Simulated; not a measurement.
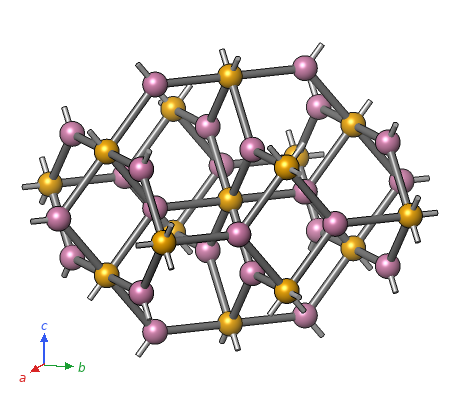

The net above was derived from one of the structures below (computed or model cells, partly hypothetical) by pruning terminal atoms and folding two-connected atoms into edges (only the bonds listed count; of a layer or chain structure one layer or chain is shown).

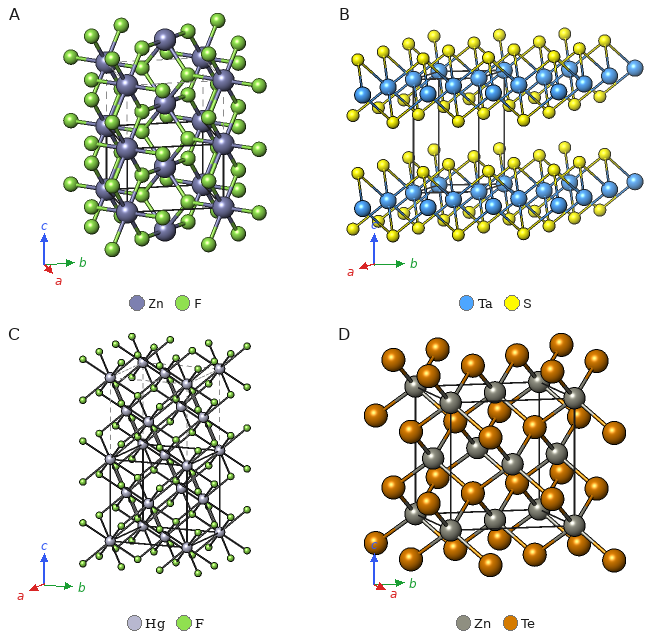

A: ZnF2 (bonds: F–Zn below 2.3 Å)
B: TaS2 (bonds: S–Ta below 2.8 Å)
C: HgF₂ (bonds: F–Hg below 2.7 Å)
D: ZnTe (bonds: Te–Zn below 3 Å)
All are geometries used in or obtained from electronic-structure calculations.

### Which structure gives this net?

A, ZnF2: a binodal (3,6)-connected, three-periodic net; F is a 3-connected node; Zn is a 6-connected node, in the ratio 2:1. It is the rtl net, known from rutile. The others give a binodal (3,6)-connected, two-periodic (layers) net (B), a binodal (4,8)-connected, three-periodic net (C) and a uninodal 4-connected, three-periodic net (D).

Timing: 4 timed runs behind this (inputs of 2 to 6 atoms) took 3 to 38 s of wall time each, on one thread of Arm Neoverse V2 or Intel Xeon 6975P-C (Granite Rapids). The hosts were shared, so the times are rough. The program was a development build.
